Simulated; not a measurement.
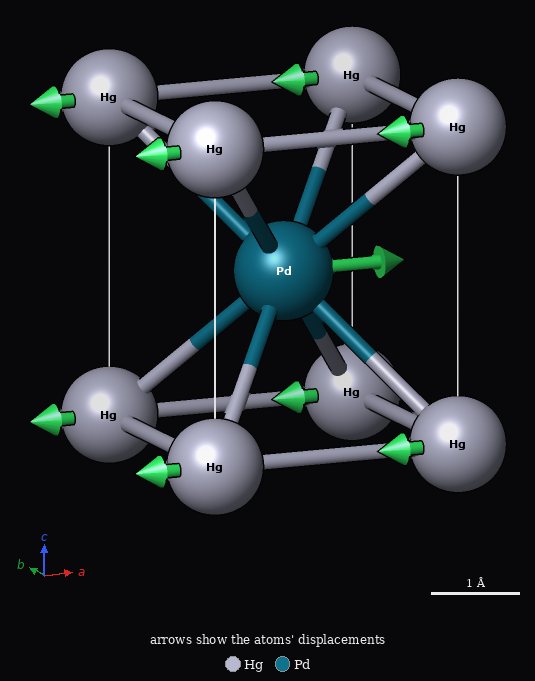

Normal modes of crystalline HgPd, space group P4/mmm (No. 123), at the zone centre. The optical levels lie at 127 (×2), 167 cm⁻¹. One mode is drawn. The green arrows are the displacements of the atoms (eigenvector over the root of the mass), of arbitrary overall length and sign. Style: ball-and-stick. Shown: the cell of the calculation, slightly off an axis.

Level of theory: DFT PBEsol, scalar-relativistic, plane waves, PAW. (plane-wave cutoff 420 eV; k-point mesh 14 × 14 × 12; occupations fermi dirac; smearing width 0.15 eV; no spin polarisation)

The frequencies depend somewhat on the k-mesh and the smearing.

> Which of these frequencies is the drawn mode's?

The level at 127 cm⁻¹. This is the E_u mode (doubly degenerate; one member of the set is drawn), the lowest optical level, infrared-active by symmetry. The Pd sublattice moves against the Hg sublattice, along a; the kinetic energy is shared as Pd 65 %, Hg 35 %. In this calculation the crystal has no gap, so free carriers would screen its infrared response.

A run of the PBEsol phonon calculation behind this needed 2.7 min of wall time on one thread of Arm Neoverse V1, with a peak memory of 1.1 GiB. Launch command: `dft run input.yaml --threads 1 --pin off --max-ram 3072MiB --backend cpu --events-out ev --progress --plain --runs-dir out`. The host was shared, and the program was a development build.
